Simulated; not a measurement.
## What a change does: single-point calculation on HgAs2O6

System: HgAs2O6 (P-31m, 9 atoms in the cell).
Method of the first run: DFT, PBE, dispersion d4, plane waves, PAW, no spin polarisation.

The structure derives from an entry of the Crystallography Open Database. Text and figures count atoms from 1; the logs count them from 0 in places.

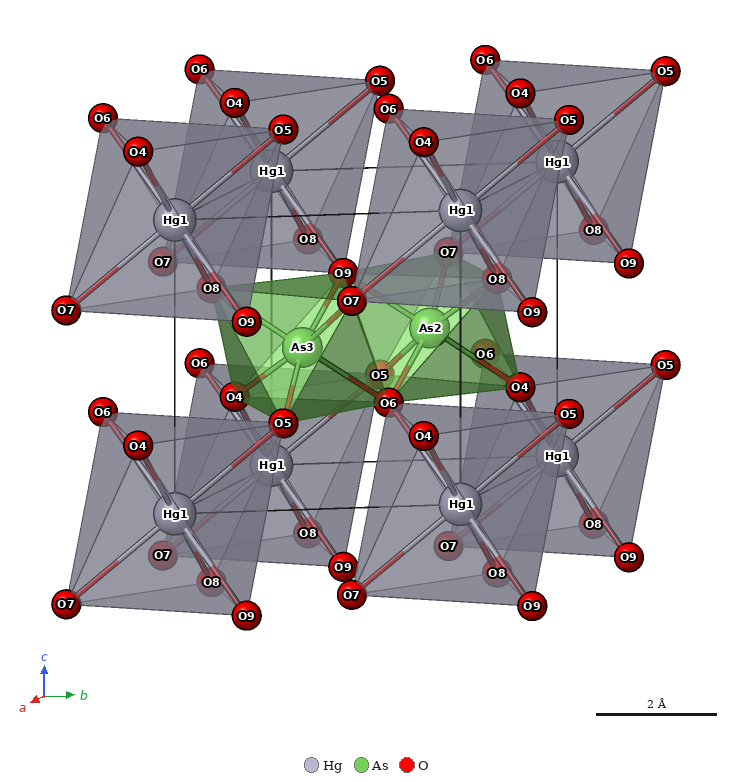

Fig. 1: The input geometry (polyhedral view of the cell of the calculation, seen slightly off an axis; polyhedra are completed across the faces of the cell; atoms are numbered from 1 in the order of the input).

## Input, the first run
```yaml
crystal:
  lattice:
    - [4.84987, 0.0, 0.0]
    - [-2.424935, 4.200114, 0.0]
    - [0.0, 0.0, 4.984961]
  atoms:
    - { symbol: Hg, position: [0.0, 0.0, 0.0] }
    - { symbol: As, position: [0.3333, 0.6667, 0.5] }
    - { symbol: As, position: [0.6667, 0.3333, 0.5] }
    - { symbol: O, position: [0.38, 0.0, 0.2955] }
    - { symbol: O, position: [0.0, 0.38, 0.2955] }
    - { symbol: O, position: [0.62, 0.62, 0.2955] }
    - { symbol: O, position: [0.0, 0.62, 0.7045] }
    - { symbol: O, position: [0.62, 0.0, 0.7045] }
    - { symbol: O, position: [0.38, 0.38, 0.7045] }
  symmetry: { tolerance: 0.0003 }
kpoints:
  mp_grid: { grid: [4, 4, 4], shift: [0, 0, 0] }
magnetization:
  spin_polarized: false
scf:
  occupations: { method: fermi_dirac, width: 0.1438 }
hamiltonian:
  pseudopotentials: { kind: paw }
  xc: pbe
  dispersion: d4
basis:
  ecutwfc: 420
output:
  forces: true
  stress: true
  eigenvalues: true
```

Launched with:
```bash
dft run input.yaml --threads 1 --pin off --max-ram 2560MiB --backend cpu --events-out ev --progress --plain --runs-dir out
```

Hardware: 1 thread of Arm Neoverse V1, 24 GiB of memory available, shared host.

## Output, shortened to warnings, some set-up lines, iterations and results (the first run)
```
Warning: the atoms were moved onto the symmetric positions of the space group found under crystal.symmetry.tolerance 3.0e-4 (fractional; no operation is sought that the atoms, as they stand in a round, miss by more than twice it, and no atom is moved by as much as it), and the run uses the moved positions. Before a round's move an operation carried an atom to 4.85e-4 Å from where it should land, …
Basis set: ecut = 420 eV, 1979 PW (Γ), exchange–correlation on 72×72×72 points (8 copies of the dense FFT grid, shifted against one another)
Symmetry: 12 space group operations
k-points: 13 of 64
Initial density: superposition of atomic densities (neutral atoms: chi_scale 0, normalization atom), corrected by the library's trained network
[...]
SCF iter   1: F=—  HF=-26926.448224 eV  |F-HF|=—  |Δ(HF+E_count)|=         —  Δρ=1.97e-3  dr2=1.51e-3  ethr=1.77e-3  ⟨swp⟩=5.3  Hψ=2547  notcnv=0  defer=11
SCF iter   2: F=—  HF=-26926.450787 eV  |F-HF|=—  |Δ(HF+E_count)|=   2.56e-3  Δρ=9.89e-4  dr2=3.14e-4  ethr=1.75e-6  ⟨swp⟩=2.3  Hψ=1316  notcnv=0  defer=12
SCF iter   3: F=—  HF=-26926.451506 eV  |F-HF|=—  |Δ(HF+E_count)|=   7.18e-4  Δρ=3.58e-4  dr2=6.82e-5  ethr=3.65e-7  ⟨swp⟩=2.0  Hψ=928  notcnv=0  defer=12
SCF iter   4: F=—  HF=-26926.451649 eV  |F-HF|=—  |Δ(HF+E_count)|=   1.43e-4  Δρ=5.97e-5  dr2=4.79e-6  ethr=7.93e-8  ⟨swp⟩=2.0  Hψ=976  notcnv=0  defer=12
SCF iter   5: F=—  HF=-26926.451653 eV  |F-HF|=—  |Δ(HF+E_count)|=   3.72e-6  Δρ=3.15e-5  dr2=1.16e-6  ethr=5.57e-9  ⟨swp⟩=2.0  Hψ=1103  notcnv=0  defer=12
SCF iter   6: F=—  HF=-26926.451655 eV  |F-HF|=—  |Δ(HF+E_count)|=   1.64e-6  Δρ=8.82e-6  dr2=1.11e-7  ethr=1.35e-9  ⟨swp⟩=2.0  Hψ=1149  notcnv=0  defer=12
SCF iter   7: F=-26926.451655 eV  HF=-26926.451655 eV  |F-HF|=1.59e-8  |Δ(HF+E_count)|=   9.12e-8  Δρ=3.59e-6  dr2=1.50e-8  ethr=1.16e-10  ⟨swp⟩=9.7  Hψ=2690  notcnv=0
SCF 1 converged in 7 iterations: F = -26926.451655 eV  dr2 = 1.50e-8
SCF converged after 7 iterations
Free energy (F): -26926.451655 eV
Harris-Foulkes:  -26926.451655 eV  (|F-HF|=1.59e-8)
Internal energy: -26926.447715 eV  (E = F + TS)
E sigma→0 (E₀):  -26926.449685 eV
Entropy (-TS):   -0.003939 eV (-0.438 meV/atom)
Fermi energy:    10.159790 eV
--- Per-component energies (eV) ---
  E_band       = -906.151962
  E_kinetic    = 1871.317489
  E_local      = -8512.732564  (includes V_loc(G=0)·N_el)
  E_nonlocal   = -959.214233
  E_hartree    = 3948.271607
  E_xc         = -818.122484
  E_vxc        = -982.652812  (∫ρ·V_xc dr)
  E_paw        = -14581.989499  (= ΣΔE_a)
  E_vpaw       = -219.425658  (= ΣTr[D̂ρ^β])
  E_aug_tail   = 0.015815  (compensation charges beyond the density's cutoff)
  E_ewald      = -7871.670331
  E_disp       = -2.323515  (pairwise vdW)
  E_smearing   = -0.003939  (= −TS)
  E_closure    = 0.000000  (closes the sum)
  Σ components = -26926.451655   (vs F -26926.451655, Δ=0.00e0)
--- Forces (eV/Å), atoms counted from 1 ---
  atom   1  Hg     0.00000000    -0.00000000     0.00000000
  atom   2  As     0.00000000    -0.00000000    -0.00000000
  atom   3  As     0.00000000     0.00000000     0.00000000
  atom   4  O     -0.29007099    -0.00000000    -0.58561405
  atom   5  O      0.14503549    -0.25120885    -0.58561405
  atom   6  O      0.14503549     0.25120885    -0.58561405
  atom   7  O     -0.14503549     0.25120885     0.58561405
  atom   8  O      0.29007099     0.00000000     0.58561405
  atom   9  O     -0.14503549    -0.25120885     0.58561405
  max |Σ_I F_I| component: 2.22e-16 eV/Å
--- Stress (GPa, compression-positive) ---
        8.139142      -0.000000       0.000000
       -0.000000       8.139142       0.000000
       -0.000000       0.000000       7.634145
  P = ⅓ Tr σ = 7.9708 GPa (79.708 kbar)
```

The input of the second run differs as follows (lines with − go, lines with + come):
```diff
-  dispersion: d4
+  write_density: true
+  write_potential: true
+  elf: true
+  volumetric_format: npy
```

What does this change do to the results?

The total energies belong to different models, so their difference says nothing on which is more stable or more accurate. The pressure goes from 7.97 to 11.55 GPa. The dispersion correction adds attraction between all atoms, which pulls the cell inwards and lowers the pressure. The number of SCF iterations is the same.

## Output, shortened to warnings, some set-up lines, iterations and results (the second run)
```
Warning: the atoms were moved onto the symmetric positions of the space group found under crystal.symmetry.tolerance 3.0e-4 (fractional; no operation is sought that the atoms, as they stand in a round, miss by more than twice it, and no atom is moved by as much as it), and the run uses the moved positions. Before a round's move an operation carried an atom to 4.85e-4 Å from where it should land, …
Basis set: ecut = 420 eV, 1979 PW (Γ), exchange–correlation on 72×72×72 points (8 copies of the dense FFT grid, shifted against one another)
Symmetry: 12 space group operations
k-points: 13 of 64
Initial density: superposition of atomic densities (neutral atoms: chi_scale 0, normalization atom), corrected by the library's trained network
[...]
SCF iter   1: F=—  HF=-26924.124709 eV  |F-HF|=—  |Δ(HF+E_count)|=         —  Δρ=1.97e-3  dr2=1.51e-3  ethr=1.77e-3  ⟨swp⟩=5.3  Hψ=2547  notcnv=0  defer=11
SCF iter   2: F=—  HF=-26924.127272 eV  |F-HF|=—  |Δ(HF+E_count)|=   2.56e-3  Δρ=9.89e-4  dr2=3.14e-4  ethr=1.75e-6  ⟨swp⟩=2.3  Hψ=1316  notcnv=0  defer=12
SCF iter   3: F=—  HF=-26924.127991 eV  |F-HF|=—  |Δ(HF+E_count)|=   7.18e-4  Δρ=3.58e-4  dr2=6.82e-5  ethr=3.65e-7  ⟨swp⟩=2.0  Hψ=928  notcnv=0  defer=12
SCF iter   4: F=—  HF=-26924.128134 eV  |F-HF|=—  |Δ(HF+E_count)|=   1.43e-4  Δρ=5.97e-5  dr2=4.79e-6  ethr=7.93e-8  ⟨swp⟩=2.0  Hψ=976  notcnv=0  defer=12
SCF iter   5: F=—  HF=-26924.128138 eV  |F-HF|=—  |Δ(HF+E_count)|=   3.72e-6  Δρ=3.15e-5  dr2=1.16e-6  ethr=5.57e-9  ⟨swp⟩=2.0  Hψ=1103  notcnv=0  defer=12
SCF iter   6: F=—  HF=-26924.128140 eV  |F-HF|=—  |Δ(HF+E_count)|=   1.64e-6  Δρ=8.82e-6  dr2=1.11e-7  ethr=1.35e-9  ⟨swp⟩=2.0  Hψ=1149  notcnv=0  defer=12
SCF iter   7: F=-26924.128140 eV  HF=-26924.128140 eV  |F-HF|=1.59e-8  |Δ(HF+E_count)|=   9.12e-8  Δρ=3.59e-6  dr2=1.50e-8  ethr=1.16e-10  ⟨swp⟩=13.4  Hψ=4477  notcnv=0
SCF 1 converged in 7 iterations: F = -26924.128140 eV  dr2 = 1.50e-8
SCF converged after 7 iterations
Free energy (F): -26924.128140 eV
Harris-Foulkes:  -26924.128140 eV  (|F-HF|=1.59e-8)
Internal energy: -26924.124200 eV  (E = F + TS)
E sigma→0 (E₀):  -26924.126170 eV
Entropy (-TS):   -0.003939 eV (-0.438 meV/atom)
Fermi energy:    10.159790 eV
--- Per-component energies (eV) ---
  E_band       = -906.151962
  E_kinetic    = 1871.317488
  E_local      = -8512.732557  (includes V_loc(G=0)·N_el)
  E_nonlocal   = -959.214235
  E_hartree    = 3948.271601
  E_xc         = -818.122484
  E_vxc        = -982.652812  (∫ρ·V_xc dr)
  E_paw        = -14581.989498  (= ΣΔE_a)
  E_vpaw       = -219.425657  (= ΣTr[D̂ρ^β])
  E_aug_tail   = 0.015815  (compensation charges beyond the density's cutoff)
  E_ewald      = -7871.670331
  E_smearing   = -0.003939  (= −TS)
  E_closure    = 0.000000  (closes the sum)
  Σ components = -26924.128140   (vs F -26924.128140, Δ=0.00e0)
--- Forces (eV/Å), atoms counted from 1 ---
  atom   1  Hg     0.00000000     0.00000000     0.00000000
  atom   2  As     0.00000000    -0.00000000    -0.00000000
  atom   3  As    -0.00000000     0.00000000     0.00000000
  atom   4  O     -0.29313432    -0.00000000    -0.59596469
  atom   5  O      0.14656716    -0.25386177    -0.59596469
  atom   6  O      0.14656716     0.25386177    -0.59596469
  atom   7  O     -0.14656716     0.25386177     0.59596469
  atom   8  O      0.29313432     0.00000000     0.59596469
  atom   9  O     -0.14656716    -0.25386177     0.59596469
  max |Σ_I F_I| component: 3.33e-16 eV/Å
--- Stress (GPa, compression-positive) ---
       11.737152      -0.000000      -0.000000
        0.000000      11.737152       0.000000
       -0.000000      -0.000000      11.180199
  P = ⅓ Tr σ = 11.5515 GPa (115.515 kbar)
```

## The two runs side by side

| quantity | the first run | the second run |
| --- | --- | --- |
| outcome | converged | converged |
| free energy per atom (eV) | −2991.8280 | −2991.5698 |
| energy per atom, smearing taken to zero (eV) | −2991.8277 | −2991.5696 |
| pressure (GPa) | 7.97 | 11.55 |
| largest force (eV/Å) | 0.654 | 0.664 |
| SCF iterations | 7 | 7 |
| irreducible k-points | 13 | 13 |
| plane waves at Γ | 1979 | 1979 |
| wall time (shared host) | 5 s | 6.3 s |

For both runs: Warnings: the structure was made exactly symmetric. Spin–orbit coupling is left out, which matters for Hg. For the first run: The cell is under a pressure of 8.0 GPa at this level, so it is not at its volume of zero pressure. For the second run: The cell is under a pressure of 11.6 GPa at this level, so it is not at its volume of zero pressure.
